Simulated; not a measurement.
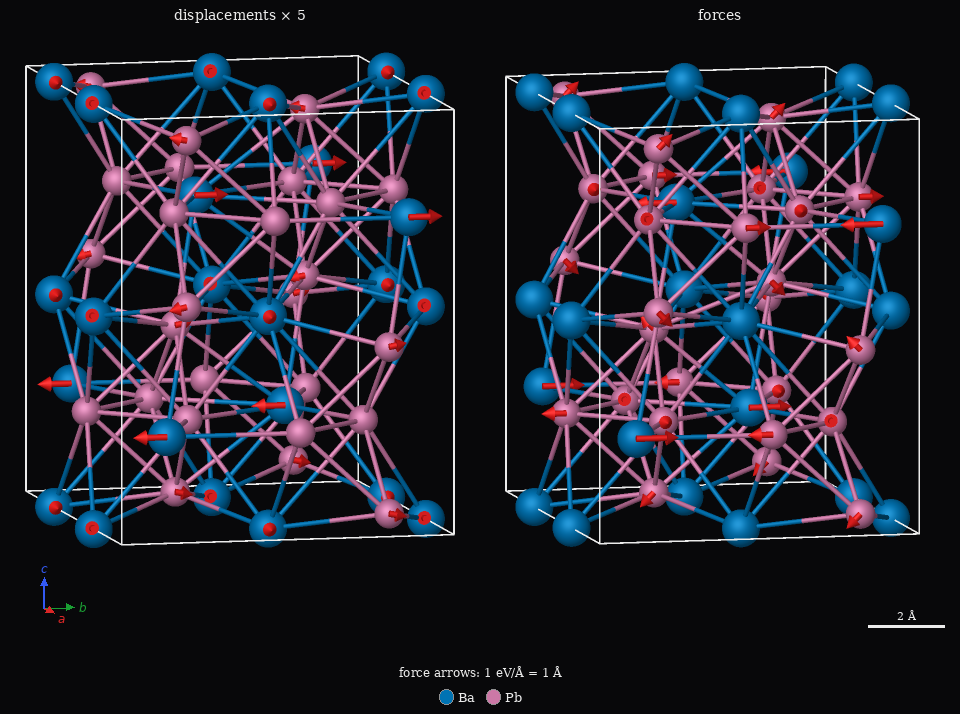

Left: solid Ba3Pb5 (set up in Cmcm) in its unrelaxed database cell, with red arrows for the displacements applied to it (without the part that the change of the cell carries along). Right: the displaced structure with the computed forces. Besides, the cell is strained by −2.2 % along a, −2.4 % along c, −3.8 % along b (volume −8.2 %). The picture is a ball-and-stick view of the conventional cell (2 times the calculation's cell), seen slightly off an axis. Lengths and directions refer to the drawn axes.

Computed with an electronic-structure code, DFT PBE, scalar-relativistic, plane waves, PAW. (plane-wave cutoff 420 eV; k-point mesh 6 × 6 × 4; occupations gaussian; smearing width 0.1 eV; no spin polarisation)

> Describe the distortion and the response.

Atoms are displaced by up to 0.18 Å (root mean square over those that move 0.10 Å) relative to the cell. No relaxation follows. It costs 85.6 meV per atom. Pressure: 1.8 GPa before, 5.9 GPa after. The principal stresses (compression positive) are 6.7 GPa along b, 5.7 GPa along c, 5.3 GPa along a. The largest forces, 1.2 eV/Å, act on 2 Ba atoms of the calculation's cell. The forces point partly back along the displacements (cosine −0.68). Some distances before and after: Pb–Pb 3.739 → 3.406 Å, Ba–Pb 3.733 → 3.401 Å, Ba–Pb 3.888 → 3.606 Å, Ba–Pb 3.679 → 3.536 Å. The space group stays Cmcm (No. 63).

Time and hardware: of two timed runs behind this (PBE single point; inputs of 16 atoms), the shorter took 20 s of wall time and the longer 28 s, on 4 threads of Intel Xeon 6975P-C (Granite Rapids). Launch command: `dft run input.yaml --threads 4 --pin off --max-ram 7168MiB --backend cpu --events-out ev --progress --plain --runs-dir out`. The hosts were shared, and the program was a development build.
